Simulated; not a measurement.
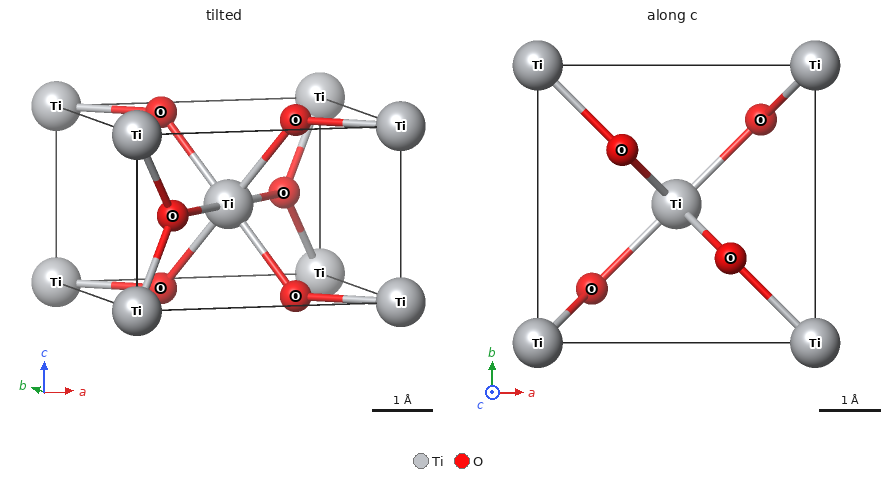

View slightly off an axis and along the c axis, drawn as a ball-and-stick model. The conventional unit cell is outlined; an atom on or near a face, edge or corner is repeated at each equivalent position.

TiO$_{2}$, rutile, space group P4_2/mnm (No. 136), a = 4.597 Å, b = 4.597 Å, c = 2.954 Å, α = 90.00°, β = 90.00°, γ = 90.00°. It derives from a structure listed in the Materials Project. Earlier steps of the study, as a rule a relaxation of our own, may have changed the cell and positions, so they can lie some per cent off the listed ones. A calculation with the program used it as input.

This one geometry was computed with an electronic-structure code (DFT, plane waves, PAW) at four levels of theory: HSE06, r2SCAN, PBE0 and PBE. It was relaxed beforehand with r2SCAN.

> Which level gives the highest pressure at this volume, and what does that say about its equilibrium volume?

Highest: PBE (5.2 GPa), which points to the largest equilibrium volume. Lowest, with the smallest volume: HSE06 (-2.8 GPa) and PBE0 (-2.9 GPa). Levels within 0.5 GPa of each other can't be told apart.

> How does the band gap change with the level of theory?

PBE: a gap of 1.89 eV, direct; r2SCAN: a gap of 2.22 eV, direct; HSE06: a gap of 3.38 eV, direct; PBE0: a gap of 4.14 eV, direct.

> Collect the results in a table.

| level | cutoff (eV) | k-mesh of the run's cell | gap (eV) | pressure (GPa) |
| --- | --- | --- | --- | --- |
| HSE06 | 420 | 4×4×6 | 3.38 | -2.8 |
| r2SCAN | 500 | 6×6×8 | 2.22 | 0.0 |
| PBE0 | 420 | 4×4×6 | 4.14 | -2.9 |
| PBE | 420 | 6×6×8 | 1.89 | 5.2 |

Gaps are taken on the k-mesh, the band path or extra points of each run.

Wall-clock times with 6 atoms in the input: PBE band structure, 2 s; r2SCAN single point, 3.8 s; HSE06 single point, 37 s; PBE0 single point, 38 s. They ran on 4 threads of Arm Neoverse V2. Launch command: `dft run input.yaml --threads 4 --pin off --max-ram 6451MiB --backend cpu --events-out ev --progress --plain --runs-dir out`. This isn't a like-for-like benchmark. The hosts were shared with other jobs. The program was a development build.
